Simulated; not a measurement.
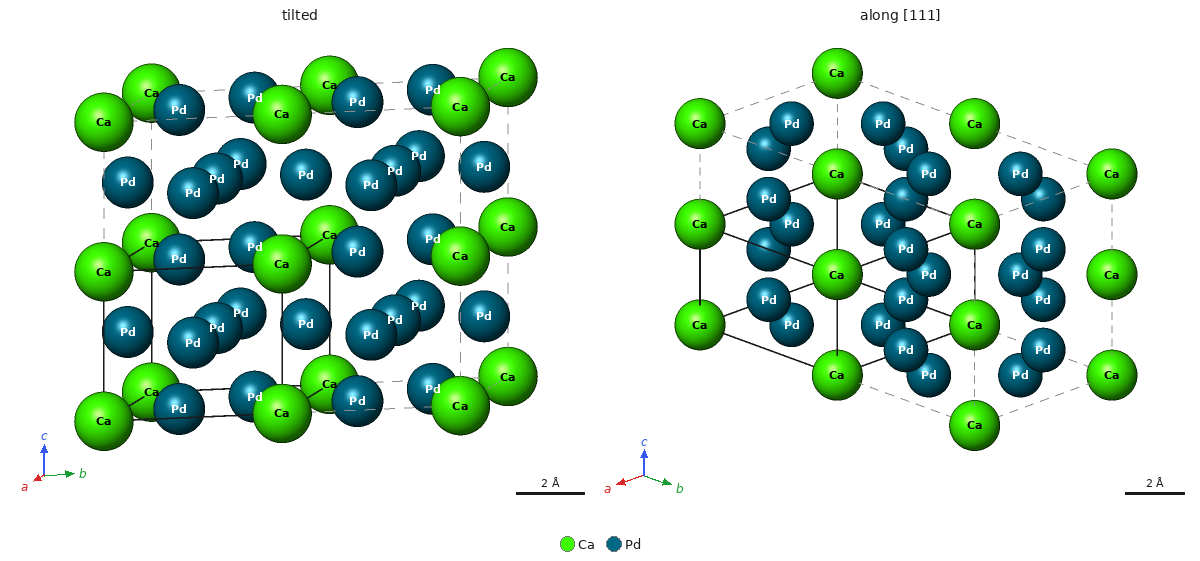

This spheres-only model is shown slightly off an axis and along [111]. Shown are 1×2×2 repeats of the conventional unit cell, one of them outlined in solid lines. Cell: a = 5.456 Å, b = 5.456 Å, c = 4.480 Å, α = 90.00°, β = 90.00°, γ = 120.00°.

The compound is CaPd₅. Space group P6/mmm (No. 191), lattice primitive hexagonal. It belongs to the family called CaCu₅ type. The cell holds 6 atoms (1 Ca, 5 Pd), Z = 1. The Ca atoms are each bonded to 18 Pd at about 3.1 to 3.5 Å.

The cell started as a structure based on an entry of the Crystallography Open Database. It was relaxed at fixed volume with the program, DFT PBEsol, scalar-relativistic, plane waves, PAW.

At this level of theory the run's own cell isn't at rest (stretched, at -10 GPa), so its distances can differ from those at equilibrium, the more so the softer the solid.

Time and hardware: the PBEsol fixed-volume relaxation behind this (6 atoms in its input) needed 2.2 min of wall time on one thread of Arm Neoverse V1, with a peak memory of 0.68 GiB. The host was shared, so the time is rough. The program was a development build.
